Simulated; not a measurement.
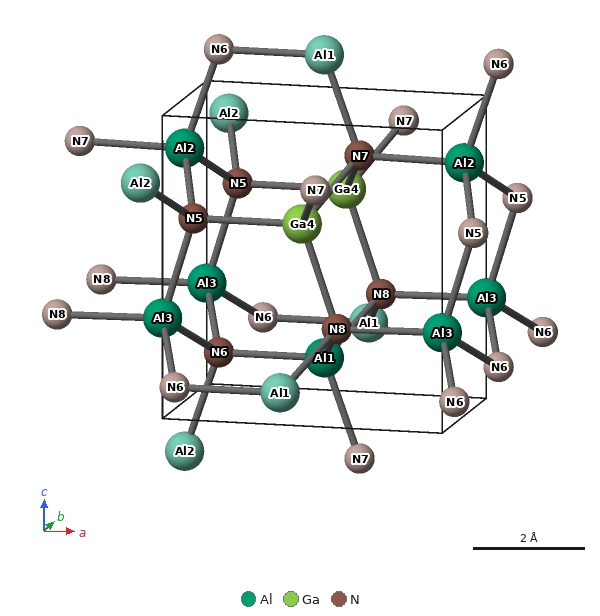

**Figure 1.** The input geometry (ball-and-stick view of the cell of the calculation, seen slightly off an axis; neighbours outside the cell are drawn fainter; atoms are numbered from 1 in the order of the input). An atom can appear more than once, as a periodic image. Near neighbours in the periodic cell (some may lie outside the picture): Al has 4 N at 1.94 to 1.96 Å; Ga has 4 N at 1.99 to 2.02 Å; N has 3 Al at 1.95 to 1.96 Å and 1 Ga at 2.01 to 2.02 Å; N has 4 Al at 1.96 Å; N has 2 Al at 1.94 to 1.95 Å and 2 Ga at 1.99 Å.

**Al3GaN4: geometry relaxation (part 1 of 2)**

The run: geometry relaxation of Al3GaN4 (Pm, 8 atoms in the cell). Method and program: DFT r2SCAN, scalar-relativistic, plane waves, PAW, no spin polarisation.

The structure derives from a Materials Project entry. It belongs to a series of runs on one base structure; here: volume × 1.10, shape and atoms relaxed. Figures and captions count atoms from 1; the log counts them from 0 in places.

**The input**
```yaml
crystal:
  lattice:
    - [5.2077019103, 0.0, 0.0001592045]
    - [0.0, 3.2234523251, 0.0]
    - [-0.0032981663, 0.0, 5.581645906]
  atoms:
    - { symbol: Al, position: [0.4999967118, 0.5, 0.1671539785] }
    - { symbol: Al, position: [0.000308643, 0.5, 0.8348019416] }
    - { symbol: Al, position: [0.0006986794, 0.0, 0.3317492763] }
    - { symbol: Ga, position: [0.4995365886, 0.0, 0.6663339546] }
    - { symbol: "N", position: [0.1111291256, 0.0, 0.6663579167] }
    - { symbol: "N", position: [0.1227754799, 0.5, 0.167043668] }
    - { symbol: "N", position: [0.6256158731, 0.5, 0.8407103007] }
    - { symbol: "N", position: [0.6235378987, 0.0, 0.3258499636] }
basis:
  ecutwfc: 500
kpoints:
  mp_grid: { grid: [6, 8, 4] }
hamiltonian:
  xc: r2scan
scf:
  occupations: { method: gaussian, width: 0.02 }
output:
  forces: true
  stress: true
  eigenvalues: true
  write_density: true
  write_potential: true
  elf: true
  volumetric_format: npy
relax:
  adjacent_minimum: "off"
  f_tol: 0.01
  max_steps: 30
  cell: { stress_tol: 0.1, fix: [volume] }
```

Launch command:
```bash
dft run input.yaml --threads 2 --pin off --max-ram 5120MiB --backend cpu --events-out ev --progress --plain --runs-dir out
```

**Log**
```
Engine: dft, aarch64-unknown-linux-gnu
Pseudopotentials: kind: paw
Pseudopotential: Al, paw, valence charge 3, recommended cutoff 500 eV (meta_gga), Al.paw
Pseudopotential: Ga, paw, valence charge 13, recommended cutoff 500 eV (meta_gga), Ga.paw
Pseudopotential: N, paw, valence charge 5, recommended cutoff 500 eV (meta_gga), N.paw
Functional definition: r2SCAN
  parameter k0 = 0.174
  parameter k1 = 0.065
  parameter a1 = 4.9479
  exchange = r2scan_x(k0 = k0, k1 = k1, a1 = a1)
  correlation = r2scan_c
Crystal: 8 atoms, lattice volume = 93.698 Å³
Basis set: ecut = 500 eV, 2361 PW (Γ), exchange–correlation on 160×96×180 points (64 copies of the dense FFT grid, shifted against one another)
Bands: 29, of which v1, the nominal top of the filled ones, is band 21 counted from 1 (20 counted from 0)
Symmetry: 2 space group operations
Space group: Pm (ITA 6), of the structure as read, at distance tolerance 4.5e-5 Å
k-points: 70 of 192 (time reversal used)
Non-local potential: Al, projectors of the file, l = 0: 2, l = 1: 2, l = 2: 1
Non-local potential: Ga, projectors of the file, l = 0: 2, l = 1: 2, l = 2: 3, l = 3: 1
Non-local potential: N, projectors of the file, l = 0: 2, l = 1: 2, l = 2: 1
PAW form: soft (Blöchl's): semilocal exchange-correlation on the pseudo side does not see the compensation charge
PAW frozen core: Al, regenerated for the run's functional (the file was generated under x = pbe(κ = 0.804, μ = 0.2195149727645171), c = pbe(β = 0.06672455060314922))
PAW frozen core: Ga, regenerated for the run's functional (the file was generated under x = pbe(κ = 0.804, μ = 0.2195149727645171), c = pbe(β = 0.06672455060314922))
PAW frozen core: N, regenerated for the run's functional (the file was generated under x = pbe(κ = 0.804, μ = 0.2195149727645171), c = pbe(β = 0.06672455060314922))
PAW one-centre angular grid: Al, 302 points (default); XC on 160 Gauss nodes
PAW one-centre angular grid: Ga, 590 points (default); XC on 160 Gauss nodes
PAW one-centre angular grid: N, 302 points (default); XC on 160 Gauss nodes
Initial density: superposition of atomic densities (neutral atoms: chi_scale 0, normalization atom), corrected by the library's trained network
Initial wavefunctions: pseudopotential atomic-orbital guess
Functional: x = r2scan, c = r2scan; τ floored in thin density (d = 2e-4 eV/Å³)
SCF iter   1: F=—  HF=-6961.138345 eV  |F-HF|=—  |Δ(HF+E_count)|=         —  Δρ=8.10e-3  dr2=4.50e-2  dr2_τ=4.30e-1  ethr=1.77e-3  ⟨swp⟩=6.8  Hψ=10124  notcnv=0
preconditioner: auto → Resta (q_TF=auto, 2.387 Å⁻¹)  ε∞=3.7  [insulator: Δε(μ)=3.294 eV  Ē_g=15.135 eV  σ=0.020 eV  W_gap=1.00  n_scr=20 (ndim 8)  ℏωp=24.9 eV  f_vac=0.000  D(μ)=0.00/eV (n_scr^D=0)  ε∞_Penn≈3.7]
SCF iter   2: F=—  HF=-6961.342972 eV  |F-HF|=—  |Δ(HF+E_count)|=   2.05e-1  Δρ=4.92e-3  dr2=1.80e-2  dr2_τ=3.42e-4  ethr=1.07e-4  ⟨swp⟩=3.0  Hψ=4723  notcnv=0  defer=228
SCF iter   3: F=—  HF=-6961.340842 eV  |F-HF|=—  |Δ(HF+E_count)|=   2.13e-3  Δρ=2.40e-3  dr2=2.73e-3  dr2_τ=2.73e-4  ethr=4.28e-5  ⟨swp⟩=2.0  Hψ=3361  notcnv=0  defer=228
SCF iter   4: F=—  HF=-6961.339903 eV  |F-HF|=—  |Δ(HF+E_count)|=   9.39e-4  Δρ=3.37e-4  dr2=8.06e-5  dr2_τ=3.82e-5  ethr=6.49e-6  ⟨swp⟩=2.0  Hψ=3568  notcnv=0  defer=228
SCF iter   5: F=—  HF=-6961.339925 eV  |F-HF|=—  |Δ(HF+E_count)|=   2.22e-5  Δρ=1.34e-4  dr2=1.37e-5  dr2_τ=1.22e-6  ethr=1.92e-7  ⟨swp⟩=3.0  Hψ=3410  notcnv=0  defer=228
SCF iter   6: F=—  HF=-6961.339929 eV  |F-HF|=—  |Δ(HF+E_count)|=   4.29e-6  Δρ=6.78e-5  dr2=4.54e-6  dr2_τ=7.69e-7  ethr=3.25e-8  ⟨swp⟩=2.0  Hψ=3180  notcnv=0  defer=228
SCF iter   7: F=—  HF=-6961.339928 eV  |F-HF|=—  |Δ(HF+E_count)|=   8.78e-7  Δρ=1.18e-5  dr2=1.14e-7  dr2_τ=7.97e-9  ethr=1.08e-8  ⟨swp⟩=2.0  Hψ=2616  notcnv=0  defer=228
SCF iter   8: F=-6961.339929 eV  HF=-6961.339929 eV  |F-HF|=2.75e-9  |Δ(HF+E_count)|=   3.42e-8  Δρ=3.85e-6  dr2=1.35e-8  dr2_τ=1.46e-9  ethr=2.38e-10  ⟨swp⟩=12.6  Hψ=12783  notcnv=0
SCF 1 converged in 8 iterations: F = -6961.339929 eV  dr2 = 1.35e-8
  greatest PAW one-centre occupation: 0.995 electrons in one spin orbital (limit 2), on the Ga atom at site 3 (counted from 0), in its partial waves of l = 2
relax step   1: F+E_penalty+E_count = -6961.33992852 eV  Δ(F+E_penalty+E_count) = +0.000e0 eV  max|allowed force component| = 2.618e-2 eV/Å  Δτ_max = 0.0000 Å  P = -16.356 GPa  Ω = 93.698 Å³  fix = [volume]  reactions: volume -16.356 GPa  (8 SCF iters, dr2 threshold 1.00e-7 eV, accepted)
Initial density: handed on by an earlier stage of this run
Initial wavefunctions: those handed on with the density
iter 1 solved again at ethr=3.83e-8 eV; its pass at ethr=3.10e-3 eV (dr2=1.61e-5 eV) is discarded
SCF iter   1: F=—  HF=-6961.340013 eV  |F-HF|=—  |Δ(HF+E_count)|=         —  Δρ=1.64e-4  dr2=1.89e-5  dr2_τ=4.83e-5  ethr=3.83e-8  ⟨swp⟩=2.2  Hψ=10338  notcnv=0
preconditioner: auto → Resta (q_TF=auto, 2.387 Å⁻¹)  ε∞=3.7  [insulator: Δε(μ)=3.366 eV  Ē_g=15.034 eV  σ=0.020 eV  W_gap=1.00  n_scr=20 (ndim 8)  ℏωp=24.9 eV  f_vac=0.000  D(μ)=0.00/eV (n_scr^D=0)  ε∞_Penn≈3.7]
SCF iter   2: F=—  HF=-6961.340018 eV  |F-HF|=—  |Δ(HF+E_count)|=   5.44e-6  Δρ=9.19e-5  dr2=6.33e-6  dr2_τ=7.15e-8  ethr=3.83e-8  ⟨swp⟩=2.2  Hψ=3086  notcnv=0
SCF iter   3: F=—  HF=-6961.340018 eV  |F-HF|=—  |Δ(HF+E_count)|=   3.41e-7  Δρ=1.95e-5  dr2=3.59e-7  dr2_τ=3.99e-8  ethr=1.51e-8  ⟨swp⟩=2.8  Hψ=3624  notcnv=0
SCF iter   4: F=—  HF=-6961.340018 eV  |F-HF|=—  |Δ(HF+E_count)|=   6.07e-8  Δρ=9.81e-6  dr2=6.83e-8  dr2_τ=7.70e-9  ethr=1.57e-10  ⟨swp⟩=9.1  Hψ=13727  notcnv=0
SCF iter   5: F=-6961.340018 eV  HF=-6961.340018 eV  |F-HF|=9.10e-10  |Δ(HF+E_count)|=   1.33e-9  Δρ=3.75e-6  dr2=8.83e-9  dr2_τ=4.27e-10  ethr=1.57e-10  ⟨swp⟩=8.1  Hψ=11164  notcnv=0
SCF 2 converged in 5 iterations: F = -6961.340018 eV  dr2 = 8.83e-9
relax step   2: F+E_penalty+E_count = -6961.34001810 eV  Δ(F+E_penalty+E_count) = -8.958e-5 eV  max|allowed force component| = 9.784e-3 eV/Å  Δτ_max = 0.0013 Å  P = -16.348 GPa  Ω = 93.698 Å³  energy of the carried Pulay correction = +9.286e-16 eV  fix = [volume]  reactions: volume -16.348 GPa  (5 SCF iters, dr2 threshold 6.59e-8 eV, accepted)
Initial wavefunctions: pseudopotential atomic-orbital guess (no wavefunctions were taken with the density)
iter 1 solved again at ethr=3.66e-8 eV; its pass at ethr=3.10e-3 eV (dr2=1.54e-5 eV) is discarded
SCF iter   1: F=—  HF=-6961.340021 eV  |F-HF|=—  |Δ(HF+E_count)|=         —  Δρ=1.06e-5  dr2=1.09e-8  dr2_τ=9.36e-10  ethr=3.66e-8  ⟨swp⟩=3.0  Hψ=15951  notcnv=0
SCF iter   2: F=—  HF=-6961.340023 eV  |F-HF|=—  |Δ(HF+E_count)|=   1.74e-6  Δρ=5.44e-6  dr2=3.87e-9  dr2_τ=6.36e-9  ethr=2.60e-11  ⟨swp⟩=2.0  Hψ=3464  notcnv=0
SCF iter   3: F=—  HF=-6961.340023 eV  |F-HF|=—  |Δ(HF+E_count)|=   1.24e-7  Δρ=1.40e-6  dr2=7.83e-10  dr2_τ=3.04e-10  ethr=9.22e-12  ⟨swp⟩=2.0  Hψ=3301  notcnv=0
SCF iter   4: F=-6961.340023 eV  HF=-6961.340023 eV  |F-HF|=1.83e-9  |Δ(HF+E_count)|=   4.13e-9  Δρ=6.23e-7  dr2=3.98e-11  dr2_τ=9.20e-11  ethr=1.00e-12  ⟨swp⟩=6.6  Hψ=9416  notcnv=0
SCF 3 converged in 4 iterations: F = -6961.340023 eV  dr2 = 3.98e-11
relax step   3: F+E_penalty+E_count = -6961.34002278 eV  Δ(F+E_penalty+E_count) = -4.681e-6 eV  max|allowed force component| = 9.776e-3 eV/Å  Δτ_max = 0.0000 Å  P = -16.348 GPa  Ω = 93.698 Å³  fix = [volume]  reactions: volume -16.348 GPa  stress off target by 3.24e-2 GPa on what of the cell is left free  SCF on the basis re-selected at this cell (its energy is not comparable with the rows above)  (4 SCF iters)
```

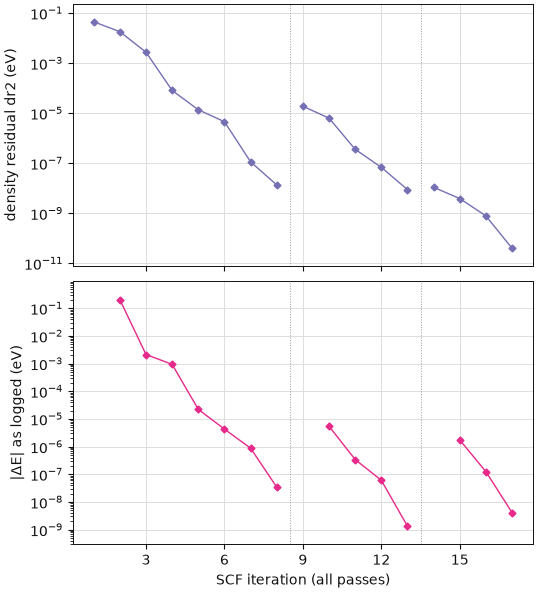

**Figure 2.** Convergence of the self-consistent field: density residual dr2 and size of the energy change against the SCF iteration. The dotted lines part the SCF passes of the relaxation: geometry steps, rejected trials and re-solves on a re-selected basis. The passes take 8, 5 and 4 iterations.

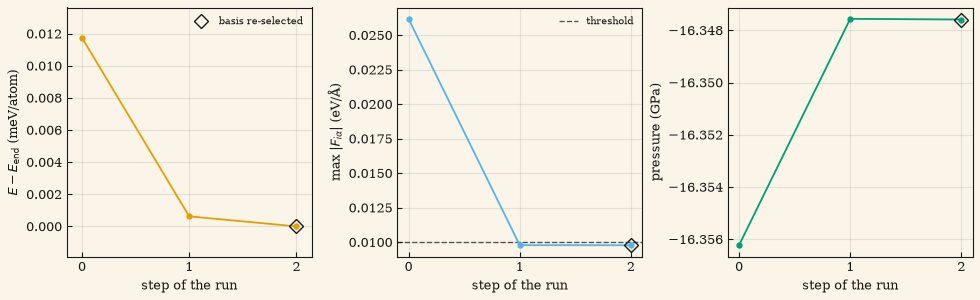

**Figure 3.** Progress of the relaxation, step by step (the first geometry is step 0 here and step 1 in the log). No atom moves by more than 0.005 Å relative to the cell. The space group stays Pm (No. 6). After 1 geometry step the energy has fallen by next to nothing (0.0 meV per atom). Largest force component: 0.026 eV/Å at the start, 0.0098 eV/Å at the end. Pressure: −16.36 GPa at the start and −16.35 GPa at the end. A last SCF at the same geometry on a re-selected plane-wave basis shifts the energy by next to nothing (0.0 meV per atom).

```
basis re-selected at this cell: Δ(F+E_penalty+E_count) = -4.681e-6 eV, ΔP = -0.000 GPa vs the last step (what re-selecting the basis moved, of the pressure what is left beyond the Pulay correction that the steps carried, after the strain that the cell walked since its last selection, with what the two solves' SCF thresholds leave and, on support functions, any second-order correction that the steps lacked; it is no measure of the basis error at this ecutwfc). This SCF's stress stands 3.24e-2 GPa from its target on what of the cell is left free (relax.cell.stress_tol is 1.00e-1 GPa) and its largest allowed force component is 9.78e-3 eV/Å (relax.f_tol is 1.00e-2 eV/Å): within both
SCF converged after 4 iterations
Free energy (F): -6961.340023 eV
Harris-Foulkes:  -6961.340023 eV  (|F-HF|=1.83e-9)
Internal energy: -6961.340023 eV  (E = F + TS)
E sigma→0 (E₀):  -6961.340023 eV
Fermi energy:    8.162669 eV
```

The r2SCAN fixed-volume relaxation behind this (8 atoms in its input) needed 76 s of wall time on 2 threads of Arm Neoverse V1, with a peak memory of 0.61 GiB. The host was shared, so the time is rough. The program was a development build.
